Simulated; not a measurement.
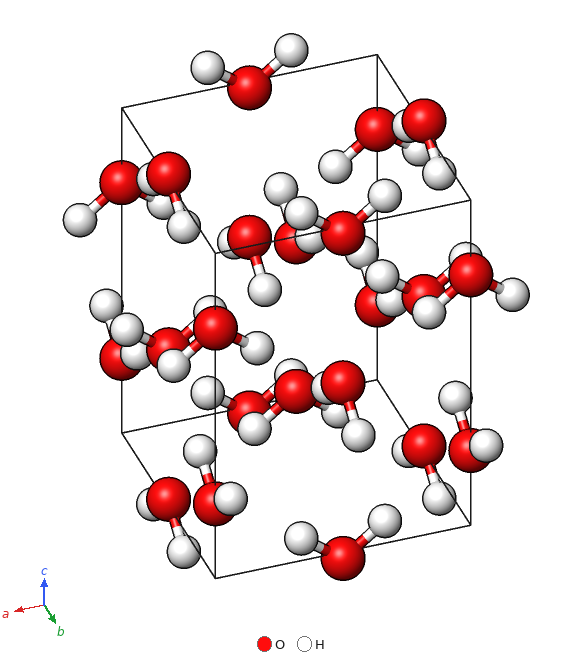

We look at a ball-and-stick model of the crystal from a general direction. The parallelepiped is the conventional unit cell. Finite groups of bonded atoms are drawn whole.

Connected in the drawing: H–O up to 1.27 Å (cut-off distances).

The composition is H$_{2}$O.

What is the coordination of H?

Each H has one O.

Describe the environment of the O atoms.

Each O has two H in a bent arrangement.

What kind of network do the bonds form?

The bonds build separate H2O groups.

The model is a structure as deposited in the Crystallography Open Database, scaled to 102.8 % of the listed volume; its atoms and cell weren't optimised. A calculation with the program used it as input.

Run time: the run behind this (12 atoms in its input) took 2.2 min on one thread of Intel Xeon Platinum 8488C (Sapphire Rapids), with a peak memory of 0.43 GiB. The host was shared, so the time is rough. The program was a development build.
